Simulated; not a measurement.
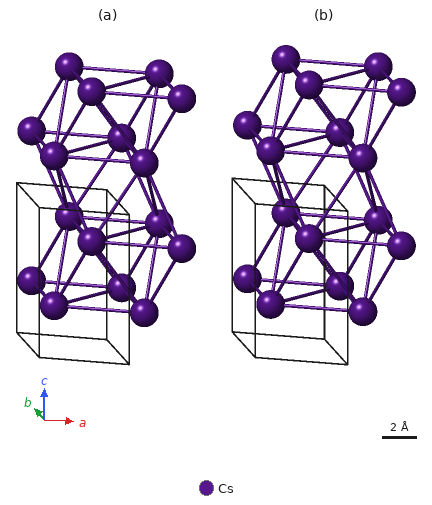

Left: a symmetric starting cell of Cs. Right: the same structure after one change, at the same scale. A ball-and-stick model of the cell of the calculation, repeated 2 × 2 × 2 with one cell outlined, seen from a free direction.

The calculation used DFT LDA, scalar-relativistic, plane waves, PAW. Set-up: plane-wave cutoff 420 eV; k-point mesh 9 × 9 × 6; occupations gaussian; smearing width 0.1 eV; no spin polarisation.

**What was changed?**

All lengths are scaled by +2.5 % (volume +7.8 %), the atoms keeping their fractional coordinates. No relaxation follows. The starting cell wasn't computed here and needn't be at equilibrium, so the pressure needn't be due to the change alone.

**What does the change do?**

The pressure is −0.5 GPa (not all of it need come from the change, since the unchanged cell can be under pressure at this level too). All forces vanish by symmetry. Near-neighbour distances before and after: Cs–Cs 5.635 → 5.778 Å, Cs–Cs 5.566 → 5.707 Å. The space group stays P6_3/mmc (No. 194).

Run time: the LDA single point behind this (2 atoms in its input) took 20 s of wall time on one thread (processor not recorded). The command was `dft run input.yaml --threads 1 --pin off --max-ram 1331MiB --backend cpu --events-out ev --progress --plain --runs-dir out`. The program was a development build.
